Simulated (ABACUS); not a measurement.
# CoO (Fm-3m) in ABACUS: equation of state

Aim: energy against volume of CoO in PBEsol, for its equilibrium volume and stiffness.

Program: ABACUS 3.10.1. These are calculated values, not measurements. Logs are shortened: lines on timing, memory, paths and dates and some standing lists are left out, and cuts for length are marked.

## 1. Starting point

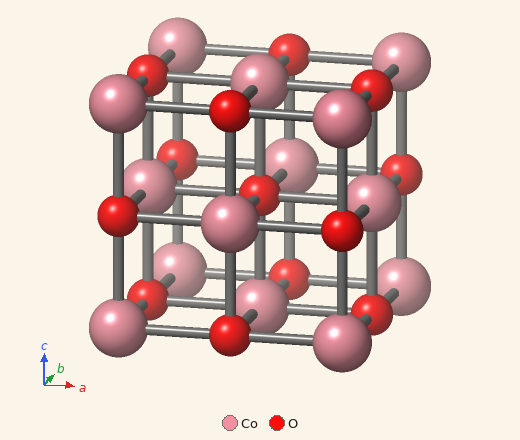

The structure, seen slightly off an axis (cobalt pink, oxygen red).

## 2. Equation of state, PBEsol, collinear spin, ferromagnetic start, 9.10 Å³/atom (volume scaled by 0.94)

INPUT reads:

```
INPUT_PARAMETERS
suffix              CoO
calculation         scf
basis_type          pw
pseudo_dir          ./
symmetry            1
dft_functional      pbesol
ecutwfc             97
pseudo_rcut         7
nspin               2
nbands              17
ks_solver           dav
smearing_method     fd
smearing_sigma      0.00367493
scf_thr             1e-08
scf_nmax            100
mixing_type         broyden
mixing_beta         0.4
cal_force           1
cal_stress          1
kpar                4
```

STRU reads:

```
ATOMIC_SPECIES
Co 58.9332 Co.upf
O 15.9990 O.upf

LATTICE_CONSTANT
1.8897261246

LATTICE_VECTORS
0.0000000000 2.0879877907 2.0879877907
2.0879877907 0.0000000000 2.0879877907
2.0879877907 2.0879877907 0.0000000000

ATOMIC_POSITIONS
Direct

Co
0.0
1
0.0000000000 0.0000000000 0.0000000000 1 1 1 mag 2

O
0.0
1
0.5000000000 0.5000000000 0.5000000000 1 1 1 mag 0
```

KPT reads:

```
K_POINTS
0
Gamma
11 11 11 0 0 0
```

Potentials or basis: PseudoDojo NC SR 0.4.1 PBEsol standard, plane waves.

Run with:

```console
$ OMP_NUM_THREADS=1 mpirun -np 4 abacus > log
```

running log:

```text
ABACUS v3.10.1

               Atomic-orbital Based Ab-initio Computation at UStc

 ------------------------------------------------------------------------------------

 READING GENERAL INFORMATION
                           global_out_dir = OUT.CoO/
                           global_in_card = INPUT
                               pseudo_dir = ./
                              orbital_dir =
                                    DSIZE = 4
                                    GSIZE = 1

 READING UNITCELL INFORMATION
                                    ntype = 2
                  lattice constant (Bohr) = 1.88973
              lattice constant (Angstrom) = 1

 READING ATOM TYPE 1
                               atom label = Co
                      L=0, number of zeta = 1
                      L=1, number of zeta = 1
                      L=2, number of zeta = 1
             number of atom for this type = 1
               magnetization of element 1 = 2

 READING ATOM TYPE 2
                               atom label = O
                      L=0, number of zeta = 1
                      L=1, number of zeta = 1
                      L=2, number of zeta = 1
             number of atom for this type = 1
               magnetization of element 2 = 0

                        TOTAL ATOM NUMBER = 2
DIRECT COORDINATES
    atom                   x                   y                   z     mag                  vx                  vy                  vz
taud_Co1            0.0000000000        0.0000000000        0.0000000000  2.0000        0.0000000000        0.0000000000        0.0000000000
taud_O1            0.5000000000        0.5000000000        0.5000000000  0.0000        0.0000000000        0.0000000000        0.0000000000

                          Volume (Bohr^3) = 122.86
                             Volume (A^3) = 18.2059

 Lattice vectors: (Cartesian coordinate: in unit of a_0)
                   +0            +2.08799            +2.08799
             +2.08799                  +0            +2.08799
             +2.08799            +2.08799                  +0
 Reciprocal vectors: (Cartesian coordinate: in unit of 2 pi/a_0)
            -0.239465           +0.239465           +0.239465
            +0.239465           -0.239465           +0.239465
            +0.239465           +0.239465           -0.239465
 The esolver type has been set to : ksdft_pw

                PAO radial cut off (Bohr) = 7

 Read in pseudopotential file is Co.upf
                     pseudopotential type = NC
          exchange-correlation functional = PBESOL
                 nonlocal core correction = 1
                        valence electrons = 17
                                     lmax = 2
                           number of zeta = 4
                     number of projectors = 6
                           L of projector = 0
[... 5 lines left out ...]
                PAO radial cut off (Bohr) = 7

 Read in pseudopotential file is O.upf
                     pseudopotential type = NC
          exchange-correlation functional = PBESOL
                 nonlocal core correction = 1
                        valence electrons = 6
                                     lmax = 2
                           number of zeta = 2
                     number of projectors = 5
                           L of projector = 0
                           L of projector = 0
                           L of projector = 1
                           L of projector = 1
                           L of projector = 2
     initial pseudo atomic orbital number = 14
 The readin total magnetization is 2

 SETUP THE ELECTRONS NUMBER
            electron number of element Co = 17
      total electron number of element Co = 17
             electron number of element O = 6
       total electron number of element O = 6
            AUTOSET number of electrons:  = 23
                           occupied bands = 12
                                   NBANDS = 17
                                   NLOCAL = 18

%%%%%%%%%%%%%%%%%%%%%%%%%%%%%%%%%%%%%%%%%%%%%%%%%%%%%%%%%%%%%%%%%%%%%%%%%%%%%%%%%%%%%%%%%%%%%%%%%%%%%%%%%%
 Warning: the number of valence electrons in pseudopotential > 9 for Co: [Ar] 3d7 4s2
 Pseudopotentials with additional electrons can yield (more) accurate outcomes, but may be less efficient.
 If you're confident that your chosen pseudopotential is appropriate, you can safely ignore this warning.
%%%%%%%%%%%%%%%%%%%%%%%%%%%%%%%%%%%%%%%%%%%%%%%%%%%%%%%%%%%%%%%%%%%%%%%%%%%%%%%%%%%%%%%%%%%%%%%%%%%%%%%%%%

 SETUP THE PLANE WAVE BASIS
 energy cutoff for charge/potential (unit:Ry) = 388
            fft grid for charge/potential = [ 36, 36, 36 ]
                        fft grid division = [ 1, 1, 1 ]
        big fft grid for charge/potential = [ 36, 36, 36 ]
                                     nbxx = 46656
                                     nrxx = 46656

 SETUP PLANE WAVES FOR CHARGE/POTENTIAL
                    number of plane waves = 16049
                         number of sticks = 847
[... 57 lines left out ...]
                       right hand lattice = 1
(for k-lattice: )
                             BRAVAIS TYPE = 2
                     BRAVAIS LATTICE NAME = 02. Cubic I (body-centered)
                                    ibrav = 2
                       right hand lattice = 1
                        ROTATION MATRICES = 48
                               nkstot_ibz = 56
K-POINTS REDUCTION ACCORDING TO SYMMETRY
     IBZ    DIRECT_X    DIRECT_Y    DIRECT_Z  WEIGHT  ibz2bz
       1  0.00000000  0.00000000  0.00000000  0.0008       0
       2  0.09090909  0.09090909  0.09090909  0.0060       1
       3  0.18181818  0.18181818  0.18181818  0.0060       2
       4  0.27272727  0.27272727  0.27272727  0.0060       3
       5  0.36363636  0.36363636  0.36363636  0.0060       4
       6  0.45454545  0.45454545  0.45454545  0.0060       5
[... 22 lines left out ...]
      29 -0.36363636  0.36363636  0.36363636  0.0180      40
      30 -0.45454545  0.27272727  0.27272727  0.0090      41
[... 26 further k points ...]

                               nkstot now = 56
[... K-POINTS DIRECT COORDINATES: 56 rows ...]

           k-point number in this process = 14
       minimum distributed K point number = 14
[... stars of the k points ...]
                             nks(nspin=2) = 28
                          nkstot(nspin=2) = 112

[... K-POINTS CARTESIAN COORDINATES: 28 rows ...]

[... K-POINTS DIRECT COORDINATES: 28 rows ...]

 SETUP PLANE WAVES FOR WAVE FUNCTIONS
     energy cutoff for wavefunc (unit:Ry) = 97
              fft grid for wave functions = [ 36, 36, 36 ]
                    number of plane waves = 2741
                         number of sticks = 253

 PARALLEL PW FOR WAVE FUNCTIONS
     PROC   COLUMNS(POT)             PW
        1            253           2741
 --------------- sum -------------------
        1            253           2741

 SETUP NONLOCAL PSEUDOPOTENTIALS IN PLANE WAVE BASIS
 Co non-local projectors:
 projector 1 L=0
 projector 2 L=0
 projector 3 L=1
 projector 4 L=1
 projector 5 L=2
 projector 6 L=2
 O non-local projectors:
 projector 1 L=0
 projector 2 L=0
 projector 3 L=1
 projector 4 L=1
 projector 5 L=2
      TOTAL NUMBER OF NONLOCAL PROJECTORS = 31

 Init Non-Local PseudoPotential table :
 Init Non-Local-Pseudopotential done.

                                     npwx = 1989

 Make real space PAO into reciprocal space.
       max mesh points in Pseudopotential = 701
     dq(describe PAO in reciprocal space) = 0.01
                                    max q = 1186

 number of pseudo atomic orbitals for Co is 4
WARNING: norm of atomic wavefunction # 3 of atomic type Co is 0.999987, renormalized
WARNING: norm of atomic wavefunction # 4 of atomic type Co is 0.99734, renormalized

 number of pseudo atomic orbitals for O is 2
WARNING: norm of atomic wavefunction # 2 of atomic type O is 0.999978, renormalized

 -------------------------------------------
 SELF-CONSISTENT
 -------------------------------------------
                                 init_chg = atomic

 PW ALGORITHM --------------- ION=   1  ELEC=   1--------------------------------
 Notice: Threshold on eigenvalues was too large.
 hsover_error=0.23 > DRHO=0.166205
 Origin diag ethr = 0.01
 New diag ethr = 0.000722632
          total magnetism (Bohr mag/cell) = 2.3378
       absolute magnetism (Bohr mag/cell) = 2.33783
                        nelec for spin up = 12.6689
                      nelec for spin down = 10.3311

 Density error is 0.166512221792
                          Error Threshold = 0.000722632129191
----------------------------------------------------------
     Energy           Rydberg                 eV
----------------------------------------------------------
 E_KohnSham     -338.5033967489      -4605.5749881392
 E_Harris       -338.0209172749      -4599.0105181252
 E_Fermi        1.0893311442         14.8211105697
----------------------------------------------------------
[... 151 lines left out ...]
 Density error is 3.85287251854e-10
                          Error Threshold = 6.60796172061e-11
----------------------------------------------------------
     Energy           Rydberg                 eV
----------------------------------------------------------
 E_KohnSham     -338.5413070573      -4606.0907843464
 E_KS(sigma->0) -338.5401732594      -4606.0753582355
 E_Harris       -338.5413674869      -4606.0916065344
 E_band         -20.3358013581       -276.6827718665
 E_one_elec     -146.1663734945      -1988.6955355213
 E_Hartree      88.5607071643        1204.9302363443
 E_xc           -63.9408496227       -869.9598898305
 E_Ewald        -216.9925235087      -2952.3347431171
 E_entropy(-TS) -0.0022675957        -0.0308522218
 E_descf        0.0000000000         0.0000000000
 E_exx          0.0000000000         0.0000000000
 E_Fermi        1.1239812294         15.2925491646
----------------------------------------------------------

 charge density convergence is achieved
 final etot is -4606.0907843 eV
 EFERMI = 15.292549165 eV

 STATE ENERGY(eV) AND OCCUPATIONS    NSPIN == 2
SPIN UP :
 1/14 kpoint (Cartesian) = 0.0000 0.0000 0.0000 (1989 pws)
       1       -81.1378    0.000751315
       2       -44.6174    0.000751315
       3       -44.6174    0.000751315
       4       -44.6174    0.000751315
       5       -5.51092    0.000751315
       6        11.7408    0.000751315
[... 9 lines left out ...]
      16        33.5862        0.00000
[... 82 lines left out ...]
       4       -44.6240     0.00601052
       5       -4.11324     0.00601052
       6        6.50277     0.00601052
[... 9 lines left out ...]
      16        28.9848        0.00000
      17        28.9848        0.00000

[... levels at 22 further k points ...]

------------------------------------------------------------------------------------------
 TOTAL-FORCE (eV/Angstrom)
------------------------------------------------------------------------------------------
                       Co1         0.0000000000         0.0000000000         0.0000000000
                        O1         0.0000000000         0.0000000000         0.0000000000
------------------------------------------------------------------------------------------

----------------------------------------------------------------
 TOTAL-STRESS (KBAR)
----------------------------------------------------------------
        -6.4283542865        -0.0000000000        -0.0000000000
        -0.0000000000        -6.4283542865         0.0000000000
        -0.0000000000         0.0000000000        -6.4283542865
----------------------------------------------------------------
 TOTAL-PRESSURE: -6.428354 KBAR

 --------------------------------------------
 !FINAL_ETOT_IS -4606.0907843463801328 eV
 --------------------------------------------
```

It took 14 s on 4 MPI ranks of Intel Xeon 6975P-C (Granite Rapids), shared host; peak memory 0.36 GiB.

What came out:

- Free energy: -4606.0908 eV
- Pressure: -0.6 GPa
- Band gap on the k mesh: none (metal or under the smearing width)
- Net moment: 2.87 μB per cell
- Absolute moment: 2.89 μB per cell

Caveat: a cell with one magnetic atom can't hold antiferromagnetic order, which such compounds often take; semilocal functionals often make such compounds metallic where correlation or magnetic order opens a gap, which also shifts bond lengths.

(Part 1 of 2 ends here.)
